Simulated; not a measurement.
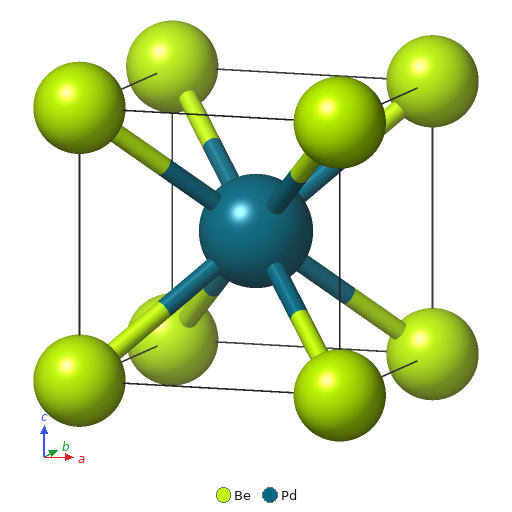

System: BePd, space group Pm-3m (No. 221). The picture shows the cell.

The given structure:
```
CELL_PARAMETERS angstrom
2.81300 0.00000 0.00000
0.00000 2.81300 0.00000
0.00000 0.00000 2.81300
ATOMIC_POSITIONS crystal
Be 0.00000 0.00000 0.00000
Pd 0.50000 0.50000 0.50000
```

Calculation: all atoms of one element of a crystal moved along a line, all else fixed, by plane-wave density functional theory with PAW datasets, free energies less that of the undisturbed cell; scalar-relativistic. Level: PBEsol, no spin polarisation.

```csv
setting,value
wave cutoff,420 eV
k mesh,16×16×16
occupations,Gaussian
smearing width,0.15 eV
k shift,"(0, 0, 0) (mesh steps)"
start,as given
moved element,Be
direction,"(-1, 0, 0) (Cartesian unit vector)"
```

The points at displacement −0.225, −0.075, 0.15 and 0.3 follow from computed ones by symmetry.

Describe the result: the energy change and force along the direction (sum over moved atoms) against displacement. The displacement takes the values −0.3000, −0.2250, −0.1500, −0.0750, 0.0000, 0.0375, 0.0750, 0.1125, 0.1500, 0.1875, 0.2250, 0.2625, 0.3000 Å.

The energy rises on both sides of the starting structure, which is therefore the lowest of these points. The energy change is 0.1858 eV/cell at displacement −0.3000 Å and 0.1858 eV/cell at 0.3000 Å; the lowest computed point is at displacement 0.0000 Å (0.0000 eV/cell). The force along the direction (sum over moved atoms) falls from 1.24 eV/Å at displacement −0.3000 Å to −1.24 eV/Å at 0.3000 Å, and changes sign near 0.000 Å. The harmonic force constant k (E = k x²/2 near the start) is 4.11 eV/Å².

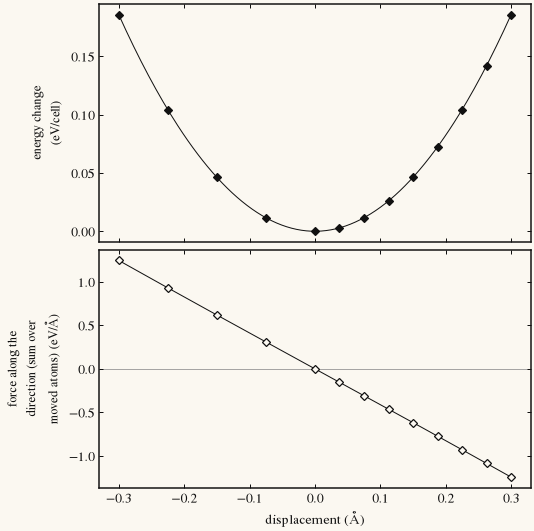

Limits of the calculation: reference crystal is not relaxed.

Run times: 9 of the runs behind this (PBEsol single point; inputs of 2 atoms) took 2.8 to 15 s of wall time each (median 10 s), on one thread of Arm Neoverse V1 or Arm Neoverse V2. Launch command: `dft run input.yaml --threads 1 --pin off --max-ram 2560MiB --backend cpu --events-out ev --progress --plain --runs-dir out`. The hosts were shared, so the times are rough. The program was a development build.
